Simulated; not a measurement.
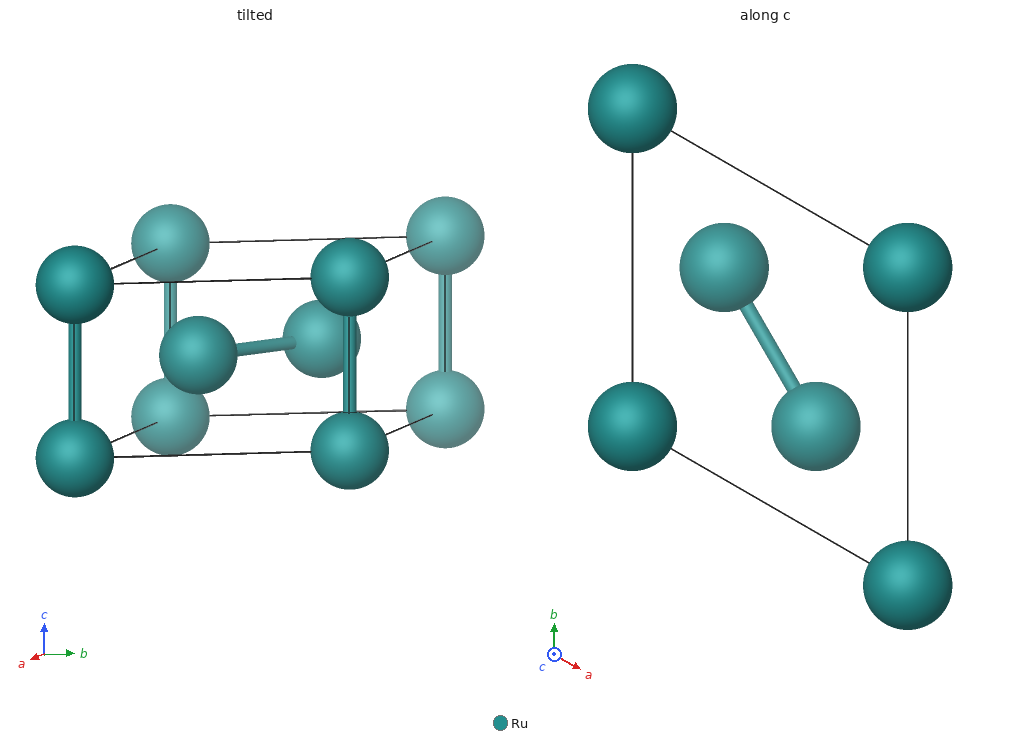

Crystal structure, ball-and-stick style, seen slightly off an axis and along the c axis. The frame is the conventional unit cell; atoms at its boundary are shown with their periodic copies.

Q: How many atoms are there in one cell?

A: 3 (ruthenium), counting shared atoms by their share.

Q: Which of the Bravais lattices applies?

A: Primitive hexagonal.

Q: What structure family is shown?

A: Ω phase (AlB₂-like).

Starting structure: a structure listed in the Materials Project, with elements exchanged, so it need not be a known form of the compound. Relaxation method: DFT PBE, scalar-relativistic, plane waves, PAW.

Time and hardware: a run of the PBE cell relaxation behind this (3 atoms in its input) took 54 s on one thread of Arm Neoverse V2, with a peak memory of 0.49 GiB. The host was shared with other jobs. The program was a development build.
